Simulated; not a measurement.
# A point defect in AlGaP2: Sc on a Ga site, part 3 of 3

Aim: make a Sc on a Ga site in a supercell of 32 atoms of AlGaP2, relax it, in the charges +1, 0, -1, and find its formation energy, moment and surroundings.

DFT PBE, scalar-relativistic, plane waves, PAW. The steps go on from the part before.

**9. The output, continued: Sc on a Ga site (a), charge -1, atoms relaxed at the host's cell**

The log, continued:

```text
Spin contamination: 0.0016 ħ² per cell (⟨S²⟩ above its minimum at these occupations)
Per-site moments (μB) at R_I (Å): [(0.0009279879326536966, 0.9706426571873497), (0.0009279879326538427, 0.9706426571873493), (0.0009279879326537557, 0.9706426571873489), (0.0009279879326537093, 0.9706426571873494), (0.00092798793265379, 0.9706426571873494), (0.0009279879326536701, 0.9706426571873499), (0.0009279879326537102, 0.9706426571873489), (0.0009279879326538711, 0.9706426571873494), (0.11712828229180505, 1.0318639873333173), (0.03561017646143213, 0.9835126286581044), (0.03561017646143214, 0.9835126286581041), (-0.0003431959922310316, 0.9776005974763488), (0.035610176461432205, 0.9835126286581044), (0.0007655013084367595, 0.98151551125852), (0.0007655013084368263, 0.98151551125852), (0.03561017646143212, 0.9835126286581046), (0.006197642230070802, 0.9737120888815578), (0.006197642230070834, 0.973712088881558), (0.006197642230070787, 0.973712088881558), (0.0061976422300707565, 0.9737120888815584), (0.00303914706874542, 0.9706426571873494), (0.0109297865804311, 0.9776005974763488), (0.003039147068745461, 0.9706426571873489), (0.010929786580431231, 0.9776005974763495), (0.010929786580431214, 0.9776005974763488), (0.006197642230070823, 0.9737120888815575), (0.0061976422300707625, 0.9737120888815572), (0.003039147068745522, 0.9706426571873489), (0.010929786580431127, 0.9776005974763491), (0.0061976422300707565, 0.973712088881558), (0.006197642230070852, 0.9737120888815578), (0.0030391470687454966, 0.9706426571873494)]
Free energy (F): -45015.647494 eV
Harris-Foulkes:  -45015.647494 eV  (|F-HF|=7.06e-9)
Internal energy: -45015.647494 eV  (E = F + TS)
E sigma→0 (E₀):  -45015.647494 eV
Fermi energy:    7.236346 eV
--- Per-component energies (eV) ---
  E_band       = -629.360802
  E_kinetic    = 2403.528308
  E_local      = -19457.299731  (includes V_loc(G=0)·N_el)
  E_nonlocal   = 3687.010267
  E_hartree    = 8820.785602
  E_xc         = -1903.637866
  E_vxc        = -1756.275339  (∫ρ·V_xc dr)
  E_paw        = -27729.213053  (= ΣΔE_a)
  E_vpaw       = -3147.894779  (= ΣTr[D̂ρ^β])
  E_aug_tail   = -0.000715  (compensation charges beyond the density's cutoff)
  E_ewald      = -10836.820306
  E_smearing   = -0.000000  (= −TS)
  E_closure    = 0.000000  (closes the sum)
  E_deformation_potential = -12.596898  (in the stress; not in F)
  Σ components = -45015.647494   (vs F -45015.647494, Δ=0.00e0)
--- Forces (eV/Å), atoms counted from 1 ---
  atom   1  Al     0.00234831     0.00029457     0.00371523
  atom   2  Al     0.00234831    -0.00029457     0.00371523
  atom   3  Al     0.00029457    -0.00234831    -0.00371523
  atom   4  Al     0.00029457     0.00234831    -0.00371523
  atom   5  Al    -0.00234831     0.00029457     0.00371523
  atom   6  Al    -0.00029457    -0.00234831    -0.00371523
  atom   7  Al    -0.00234831    -0.00029457     0.00371523
  atom   8  Al    -0.00029457     0.00234831    -0.00371523
  atom   9  Sc     0.00000000     0.00000000     0.00000000
  atom  10  Ga    -0.00000000     0.00144282     0.00149801
  atom  11  Ga    -0.00000000    -0.00144282     0.00149801
  atom  12  Ga     0.00000000     0.00000000    -0.00000000
  atom  13  Ga     0.00144282     0.00000000    -0.00149801
  atom  14  Ga    -0.00000000    -0.00000000    -0.00000000
  atom  15  Ga    -0.00000000     0.00000000     0.00000000
  atom  16  Ga    -0.00144282     0.00000000    -0.00149801
  atom  17  P     -0.00665610    -0.00158588    -0.00151434
  atom  18  P     -0.00665610     0.00158588    -0.00151434
  atom  19  P      0.00665610     0.00158588    -0.00151434
  atom  20  P      0.00665610    -0.00158588    -0.00151434
  atom  21  P      0.00000000     0.00506727    -0.01358154
  atom  22  P      0.00000000    -0.00068550     0.00432474
  atom  23  P      0.00000000    -0.00506727    -0.01358154
  atom  24  P      0.00000000     0.00068550     0.00432474
  atom  25  P      0.00068550     0.00000000    -0.00432474
  atom  26  P     -0.00158588    -0.00665610     0.00151434
  atom  27  P     -0.00158588     0.00665610     0.00151434
  atom  28  P      0.00506727     0.00000000     0.01358154
  atom  29  P     -0.00068550     0.00000000    -0.00432474
  atom  30  P      0.00158588     0.00665610     0.00151434
  atom  31  P      0.00158588    -0.00665610     0.00151434
  atom  32  P     -0.00506727    -0.00000000     0.01358154
  max |Σ_I F_I| component: 1.73e-18 eV/Å
--- Charged-cell corrections in eV (Makov–Payne, q = -1.000 e, ε = [11.575, 11.575, 11.635]) ---
  F (periodic)     = -45015.647494  (uncorrected; the corrections below are reported, never added to it)
  E_corr1          = +0.205159  (monopole, q²α_M/2ε̄L, of the cell on which ε is isotropic)
  F Makov-Payne    = -45015.442335  (F + E_corr1; no measured alignment; for a localised charge, not one spread in a band: unchecked)
  no potential alignment in this run, which stands beside a crystal: run the host's input off dft write-host-input, and read the two finished runs by dft place-levels (neither reads a slab, a wire or a sheet, whose cell leaves a vacuum)
--- Band table (eV) ---
  k-point 0 ↑: bands = ["-42.5534", "-21.2679", "-21.2679", "-21.2224", "-8.5368", "-8.5210", "-8.5210", "-8.5053", "-8.5021", "-8.5020", "-8.5020", "-8.4959", "-8.4959", "-8.4438", "-8.4185", "-8.4141", "-8.4124", "-8.4049", "-8.4030", "-8.3630", "-8.3627", "-8.3613", "-8.3613", "-8.3539", "-8.3485", "-8.3475", "-8.3475", "-8.3444", "-8.3417", "-8.3417", "-8.3385", "-8.2799", "-8.2797", "-8.2797", "-8.2786", "-8.2687", "-8.2675", "-8.2670", "-8.2670", "-5.9236", "-4.5226", "-4.4784", "-4.3952", "-4.3611", "-4.3611", "-4.2292", "-4.2095", "-4.2095", "-4.1340", "-4.1269", "-4.1269", "-3.6996", "-3.3546", "-3.3546", "-3.3474", "-0.3735", "-0.0420", "0.3434", "0.6481", "0.6755", "0.7094", "0.7094", "0.7665", "1.3282", "1.3512", "1.3512", "1.3623", "1.4382", "1.4382", "2.3671", "2.7331", "2.7357", "2.7389", "2.7535", "2.7535", "2.7971", "2.8137", "2.8137", "3.0573", "3.0672", "3.0672", "3.5177", "3.5462", "3.5462", "3.7682", "3.7682", "3.7909", "3.9536", "4.7181", "4.7405", "4.7939", "4.8004", "4.8004", "4.9047", "4.9111", "4.9308", "4.9308", "4.9553", "5.1289", "5.1289", "5.7095", "5.7465", "5.7465", "7.1369", "7.4113", "7.4280", "7.4280", "7.8246", "7.9255", "8.3388", "8.6524", "8.7459", "8.8973", "8.8973", "8.9384", "9.1619", "9.1619", "9.2563", "9.2563", "9.4306", "9.4929", "9.9340", "9.9597", "9.9829", "9.9829", "10.0087", "10.3090", "10.3090", "10.3144", "10.6679", "11.4999", "11.5038", "11.5310", "11.5310", "11.5780", "11.6507"]
  k-point 0 ↓: bands = ["-42.4324", "-21.1864", "-21.1864", "-21.0070", "-8.5355", "-8.5207", "-8.5207", "-8.5032", "-8.5015", "-8.5015", "-8.5002", "-8.4953", "-8.4953", "-8.4432", "-8.4143", "-8.4119", "-8.4108", "-8.4026", "-8.4006", "-8.3474", "-8.3472", "-8.3456", "-8.3456", "-8.3398", "-8.3334", "-8.3334", "-8.3329", "-8.3292", "-8.3265", "-8.3265", "-8.3247", "-8.2643", "-8.2641", "-8.2641", "-8.2630", "-8.2530", "-8.2518", "-8.2513", "-8.2513", "-5.9012", "-4.4989", "-4.4654", "-4.3745", "-4.3410", "-4.3410", "-4.2039", "-4.1919", "-4.1919", "-4.1120", "-4.1120", "-4.1062", "-3.6781", "-3.3382", "-3.3382", "-3.3313", "-0.3315", "-0.0233", "0.3548", "0.6576", "0.6843", "0.7500", "0.7500", "0.8067", "1.3408", "1.3629", "1.3629", "1.3782", "1.4501", "1.4501", "2.4042", "2.7586", "2.7642", "2.7716", "2.7716", "2.7842", "2.8317", "2.8317", "2.8504", "3.0860", "3.0860", "3.1112", "3.5288", "3.5753", "3.5753", "3.7850", "3.7850", "3.8300", "4.0017", "4.7326", "4.7524", "4.8032", "4.8231", "4.8231", "4.9332", "4.9423", "4.9478", "4.9478", "4.9872", "5.1520", "5.1520", "5.7285", "5.7626", "5.7626", "7.3357", "7.4405", "7.4490", "7.4490", "7.8862", "7.9652", "8.4078", "8.7401", "8.7673", "8.9483", "8.9483", "9.0078", "9.1979", "9.1979", "9.2751", "9.2751", "9.4920", "9.5497", "9.9745", "10.0095", "10.0140", "10.0140", "10.1549", "10.3386", "10.3386", "10.3651", "10.7438", "11.5233", "11.5481", "11.5481", "11.5502", "11.6057", "11.6697"]
--- Relaxed structure (3 steps of the walk, 3 accepted, 0 SCFs on fresh bases) ---
  F+E_penalty+E_count = -45015.64749373 eV   max|allowed force component| = 1.358e-2 eV/Å
  atoms:
    - { symbol: Al, position: [0.751838419758061, -0.0007021964613591059, 0.2504395858923882] }
    - { symbol: Al, position: [0.4992978035386409, 0.251838419758061, 0.2504395858923882] }
    - { symbol: Al, position: [0.0007021964613590781, 0.7511417823537473, 0.25254061621942003] }
    - { symbol: Al, position: [0.2511417823537473, 0.5007021964613592, 0.25254061621942003] }
    - { symbol: Al, position: [0.5013988338656727, 0.7488582176462528, 0.7495604141076119] }
    - { symbol: Al, position: [0.748161580241939, 0.49860116613432715, 0.74745938378058] }
    - { symbol: Al, position: [0.2488582176462527, 0.001398833865672744, 0.7495604141076119] }
    - { symbol: Al, position: [-0.0013988338656727994, 0.24816158024193896, 0.74745938378058] }
    - { symbol: Sc, position: [0.25, 0.75, -1.9131792014228238e-20] }
    - { symbol: Ga, position: [-0.0025226282258534296, 0.004479432887093186, -1.9131792014228434e-20] }
    - { symbol: Ga, position: [0.5044794328870933, 0.49747737177414664, -1.913179201422841e-20] }
    - { symbol: Ga, position: [0.75, 0.25, -1.9131792014228088e-20] }
    - { symbol: Ga, position: [-0.004479432887093191, 0.49552056711290676, 0.4929979388870534] }
    - { symbol: Ga, position: [0.25, 0.25, 0.5] }
    - { symbol: Ga, position: [0.7500000000000001, 0.7500000000000001, 0.5] }
    - { symbol: Ga, position: [0.5025226282258535, 0.0025226282258534773, 0.5070020611129467] }
    - { symbol: P, position: [0.7521097680780696, 4.1563003449374136e-5, 0.4996946699817513] }
    - { symbol: P, position: [0.5000415630034494, 0.2521097680780696, 0.4996946699817513] }
    - { symbol: P, position: [0.00034689302169815805, 0.7524150980963185, 0.5003053300182487] }
    - { symbol: P, position: [0.25241509809631835, 0.5003468930216982, 0.5003053300182487] }
    - { symbol: P, position: [0.5122130242553017, 0.7499128033777817, -1.9131792014227916e-20] }
    - { symbol: P, position: [0.7574143333051773, 0.5008341014035524, -1.913179201422799e-20] }
    - { symbol: P, position: [0.24991280337778177, 0.012213024255301755, -1.9131792014227916e-20] }
    - { symbol: P, position: [0.0008341014035523897, 0.25741433330517716, -1.9131792014228016e-20] }
    - { symbol: P, position: [0.7425856666948227, 0.24258566669482282, 0.24341976809837518] }
    - { symbol: P, position: [0.4996531069783019, 0.4999584369965505, 0.25206820507462024] }
    - { symbol: P, position: [0.9999584369965506, 0.9996531069783019, 0.25206820507462024] }
    - { symbol: P, position: [0.25008719662221823, 0.7500871966222183, 0.26230022087752003] }
    - { symbol: P, position: [0.4991658985964475, 0.9991658985964476, 0.7565802319016249] }
    - { symbol: P, position: [0.7478902319219303, 0.7475849019036817, 0.7479317949253798] }
    - { symbol: P, position: [0.24758490190368165, 0.24789023192193027, 0.7479317949253798] }
    - { symbol: P, position: [0.9877869757446984, 0.48778697574469837, 0.7376997791224802] }
--- Löwdin populations: 32 sites ---
  site symbol       q [e]    m [muB]
     0     Al      2.5949     0.0014
     1     Al      2.5949     0.0014
     2     Al      2.5949     0.0014
     3     Al      2.5949     0.0014
     4     Al      2.5949     0.0014
     5     Al      2.5949     0.0014
     6     Al      2.5949     0.0014
     7     Al      2.5949     0.0014
     8     Sc     10.2205     0.2463
     9     Ga     12.9933     0.0747
    10     Ga     12.9933     0.0747
    11     Ga     12.9352    -0.0022
    12     Ga     12.9933     0.0747
    13     Ga     12.9460     0.0012
    14     Ga     12.9460     0.0012
    15     Ga     12.9933     0.0747
    16      P      5.2168     0.0179
    17      P      5.2168     0.0179
    18      P      5.2168     0.0179
    19      P      5.2168     0.0179
    20      P      5.3914     0.0062
    21      P      5.2199     0.0300
    22      P      5.3914     0.0062
    23      P      5.2199     0.0300
    24      P      5.2199     0.0300
    25      P      5.2168     0.0179
    26      P      5.2168     0.0179
    27      P      5.3914     0.0062
    28      P      5.2199     0.0300
    29      P      5.2168     0.0179
    30      P      5.2168     0.0179
    31      P      5.3914     0.0062
  spilling = 0.005023 (of n_electrons = 207.000000)
```

It took 32 s on 4 threads of Arm Neoverse N1, shared host; peak memory 0.99 GiB.

The steps of the relaxation:

| step | energy from step 1 (eV/cell) | largest force component (eV/Å) |
| --- | --- | --- |
| 1 | 0.0000 | 0.2292 |
| 2 | -0.0376 | 0.0694 |
| 3 | -0.0408 | 0.0136 |

Step 1 is the start.

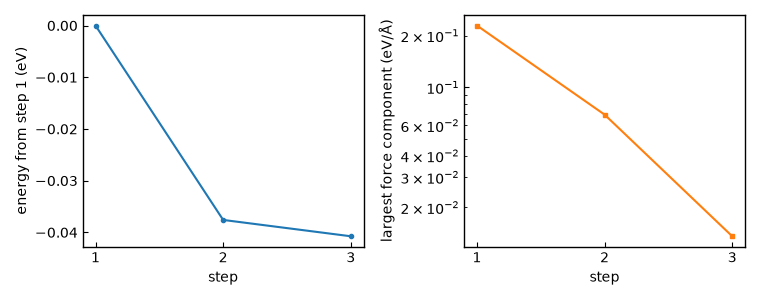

How energy and force went from step to step.

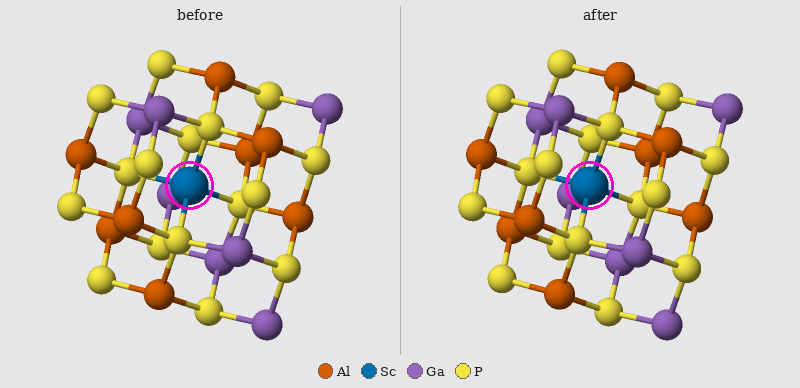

Before and after, at one scale. Each atom of the cell is drawn once, at one copy chosen for all pictures, so bonds across the cell's faces may be missing.

The largest move, 0.05 Å, is shared by several atoms, P25 among them.

The cell's moment is 1.00 μB; within the atoms' spheres the largest parts sit on Sc9 (0.12).

**10. Formation energy and levels**

| charge | E(defect cell) - E(host) (eV) | image and alignment correction (eV) | over the neutral state, Fermi level at the valence top (eV) | formation energy (eV) | moment over the host's (μB) | largest move (Å) | neighbours |
| --- | --- | --- | --- | --- | --- | --- | --- |
| +1 | 1640.314 | 0.220 | 0.188 | -0.94 | 1.00 | 0.13 | 4 P at 2.52 Å |
| 0 | 1646.085 | 0.000 | 0.000 | -1.12 | 0.00 | 0.12 | 4 P at 2.51 Å |
| -1 | 1653.293 | 0.097 | 1.562 | 0.44 | 1.00 | 0.11 | 4 P at 2.50 Å |

Atoms are taken from and returned to the elements' standard states: Ga -3783.020 eV, Sc -2135.810 eV an atom at this level. Charged cells are corrected for image charges with the static dielectric tensor and aligned with the host's potential at far atoms (dft place-levels); the valence top of the host lies at 5.743 eV on the runs' scale, and no band-filling term is added.

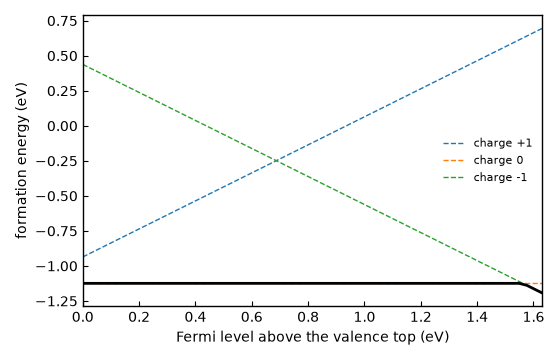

Energy of each charge state across the host's gap; the heavy line is the lowest.

**11. Outcome**

The summary covers parts 1 to 3.

```
                                                  quantity                       value
        formation energy, neutral (Γ alone, not converged)                    -1.12 eV
nearest atoms after relaxation, one image of each, neutral               4 P at 2.51 Å
                        level (+1/0) above the valence top  -0.19 eV (outside the gap)
                        level (0/-1) above the valence top                     1.56 eV
```

What this shows: The zone centre alone is far too coarse a mesh for this cell, so these numbers show that error and are not the defect's properties. Spin polarisation was off in the neutral run, so a moment could not show there. Spin was allowed in some charges only (not in 0): their moments are zero by construction, and levels between the two kinds of run can be off. Among the charges computed the stable one is 0 at the valence top, changing to -1 at 1.56 eV, in a gap of 1.63 eV. In charge +1 the extra carrier would gain by moving to a band edge of the host at this level and cell size; a small cell and a semilocal functional both favour that, so a real bound level isn't ruled out. The alignment term, up to 0.11 eV here, is marked as doubtful by the program in a cell of this size. Levels are placed in the host's Kohn-Sham gap, which is usually too small at this level and squeezes them. With 32 host sites the defect feels its images, so energies are good to tenths of an eV at best. A distortion of lower symmetry was not tried.

A log calls its force constants unconverged on the k mesh, so modes and the static dielectric constant formed from them are rough.
